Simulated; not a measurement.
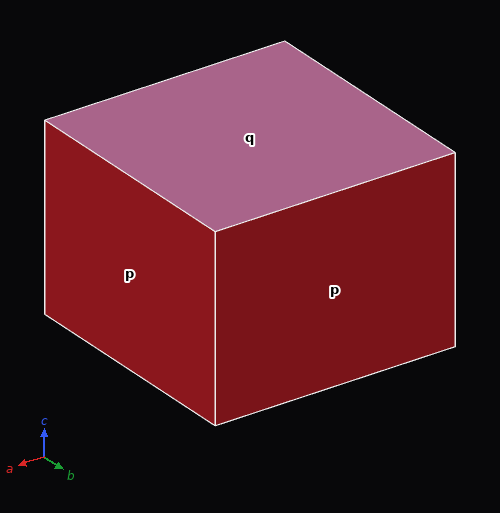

Crystal habit computed by the BFDH rule (growth rate of a face proportional to 1/d, systematic absences taken into account). This is a geometric estimate, not an energy calculation. Faces of one form share a colour. Cell of VIr: space group P4/mmm (No. 123), a = 2.697 Å, b = 2.697 Å, c = 3.623 Å, α = 90.00°, β = 90.00°, γ = 90.00°. Origin: the geometry relaxed with DFT, LDA, all-electron LAPW, scalar-relativistic. Forms under 0.4 % of the area are left out.

**Which form is which colour?**

red (p): {100} (d = 2.70 Å, 60 % of the area); pink (q): {001} (d = 3.62 Å, 40 % of the area).

Time and hardware: the run behind this (2 atoms in its input) needed 8.1 min on one thread (processor not recorded). The program was a development build.
